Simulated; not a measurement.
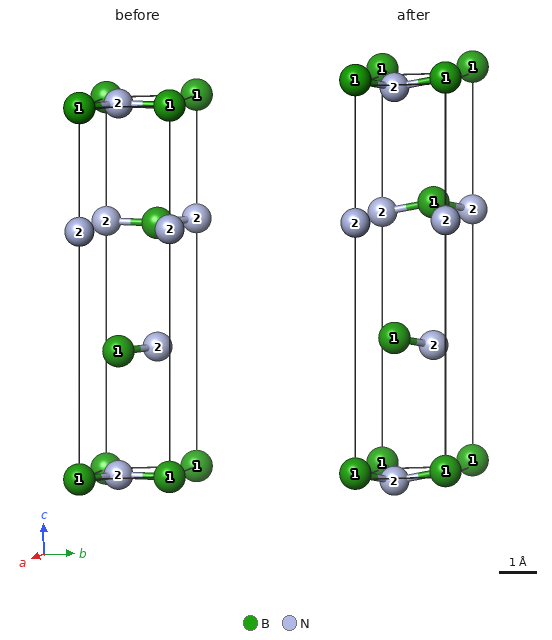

Left: a symmetric starting cell of BN. Right: the same structure after one change, at the same scale. The picture is a ball-and-stick view of the conventional cell (3 times the calculation's cell), seen slightly off an axis. Lengths and directions refer to the drawn axes.

Level of theory: DFT PBE, scalar-relativistic, plane waves, PAW. Set-up: plane-wave cutoff 420 eV; k-point mesh 12 × 12 × 12; occupations gaussian; smearing width 0.02 eV; no spin polarisation.

> What was changed?

The cell is strained by +6.0 % along c and none across it (volume +5.9 %) and atoms are displaced by 0.16 Å relative to the cell: B1 0.16 Å along +c, N2 0.16 Å along −c. No relaxation follows. The starting cell wasn't computed here and needn't be at equilibrium, so the pressure needn't be due to the change alone.

> What does the change do?

Near-neighbour distances before and after: B–N 1.445 → 1.478 Å. The space group stays R3m (No. 160). The pressure is −2.6 GPa (not all of it need come from the change, since the unchanged cell can be under pressure at this level too). The principal stresses (compression positive) are −11.0 GPa along c and 1.6 GPa across it. The largest forces, 4.2 eV/Å, act on B1 and N2; on B1 it points along −c. The forces point straight back along the displacements (cosine −1.00).

Timing: the PBE single point behind this (2 atoms in its input) took 7 s of wall time on one thread (processor not recorded). Launch command: `dft run input.yaml --threads 1 --pin off --max-ram 1331MiB --backend cpu --events-out ev --progress --plain --runs-dir out`. The program was a development build.
